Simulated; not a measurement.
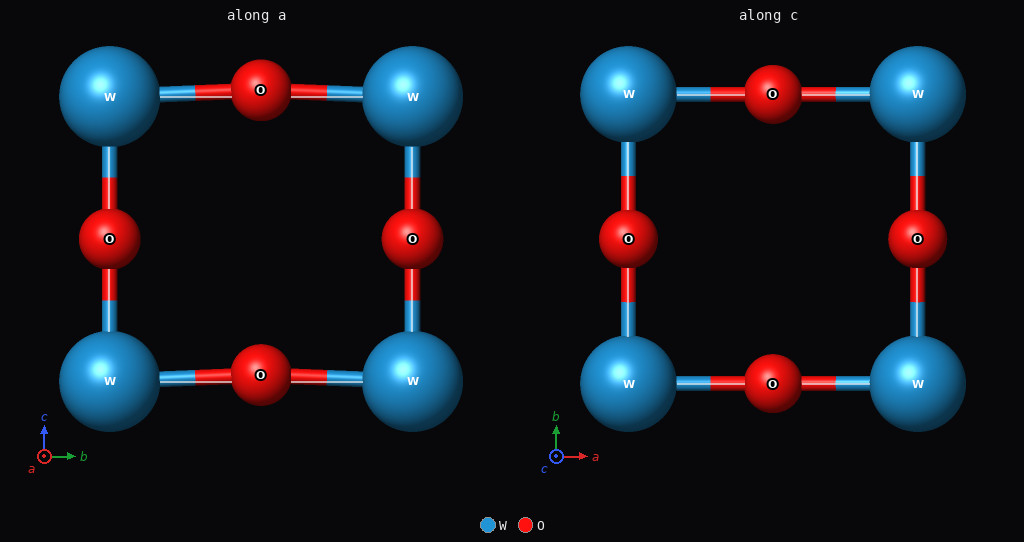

The crystal in a ball-and-stick representation, seen along the a axis and along the c axis. Lines trace the edges of the conventional unit cell.

WO₃, space group P-4m2 (No. 115), a = 3.84 Å, b = 3.84 Å, c = 3.61 Å, α = 90.00°, β = 90.00°, γ = 90.00°.

Computational set-up: DFT PBE+U, scalar-relativistic, plane waves, PAW, 420 eV cutoff, k-points about 0.22 Å⁻¹ apart, Gaussian smearing of 0.02 eV, U_eff = 6.20 eV on W d, no spin polarisation.

What is the band gap, if any?

A semiconductor at this level, with a gap of 1.06 eV on the k-mesh (the true edges may lie between mesh points, so the gap can be somewhat smaller).

How far is the cell from zero pressure?

The computed pressure is 16.1 GPa (compressed: it would expand). The stress isn't hydrostatic: its largest component is 46.9 GPa in size.

It goes back to a structure listed in the Materials Project. The cell was then strained or its atoms displaced on purpose. It went into a calculation with the program.

At this level of theory the cell isn't at rest (compressed, at 16 GPa), so its distances can differ from those at equilibrium, the more so the softer the solid.

The PBE+U single point behind this (4 atoms in its input) took 13 s of wall time on one thread (processor not recorded). The program was a development build.
